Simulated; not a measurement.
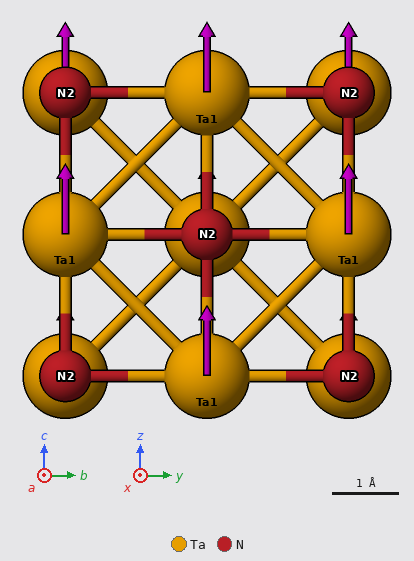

Solid TaN (Fm-3m): the whole Ta sublattice is shifted rigidly, along Cartesian [0 0 1], all else fixed. The picture shows the reference cell. The purple arrows give the direction of positive displacement. A ball-and-stick model of the conventional cell (4 times the calculation's cell), seen along the a axis. Lengths and directions refer to the drawn axes.

All numbers below come from DFT PBEsol, scalar-relativistic, plane waves, PAW. (plane-wave cutoff 420 eV; k-point mesh 18 × 18 × 18; occupations gaussian; smearing width 0.15 eV; no spin polarisation). Energies (free energies at the smearing named) are counted from the cell as listed in its source, which wasn't relaxed.

Input
```yaml
crystal:
  lattice:
    - [0.0, 2.179, 2.179]
    - [2.179, 0.0, 2.179]
    - [2.179, 2.179, 0.0]
  atoms:
    - { symbol: Ta, position: [0.5, 0.5, 0.5] }
    - { symbol: "N", position: [0.0, 0.0, 0.0] }
basis:
  ecutwfc: 420
kpoints:
  mp_grid: { grid: [18, 18, 18] }
hamiltonian:
  xc: pbesol
scf:
  occupations: { method: gaussian, width: 0.15 }
output:
  forces: true
  stress: true
  eigenvalues: true
```

Run as
```bash
dft run input.yaml --threads 1 --pin off --max-ram 2560MiB --backend cpu --events-out ev --progress --plain --runs-dir out
```

Q: What energies does the calculation give (the displacement: −0.1000, −0.0750, −0.0500, −0.0250, 0.0000, 0.0125, 0.0250, 0.0375, 0.0500, 0.0625, 0.0750, 0.0875, 0.1000 Å)?

A:
```tsv
displacement (Å)	E − E(ref) (meV/cell)
−0.1000	45.3
−0.0750	25.0
−0.0500	10.9
−0.0250	2.7
0.0000	0.0
0.0125	0.7
0.0250	2.7
0.0375	6.1
0.0500	10.9
0.0625	17.2
0.0750	25.0
0.0875	34.3
0.1000	45.3
```

Points that are alike by symmetry were computed once.

Of the computed points the lowest is at the displacement 0.00 Å, 0.0 meV/cell. The end points stand at 45.3 meV/cell (−0.10 Å) and 45.3 meV/cell (0.10 Å). A fit over the points gives a curvature at zero of about 8.7 eV/Å² per cell. The well is symmetric. At the highest point the shortest interatomic distance is 2.08 Å, against 2.18 Å in the reference. The distortion takes the space group from Fm-3m to I4mm.

Cost: 9 of the runs behind this (PBEsol single point; inputs of 2 atoms) took 3.1 to 38 s of wall time each (median 18 s), on one thread of Intel Xeon Platinum 8488C (Sapphire Rapids) or Intel Xeon at 2.7 GHz. The hosts were shared, so the times are rough. The program was a development build.
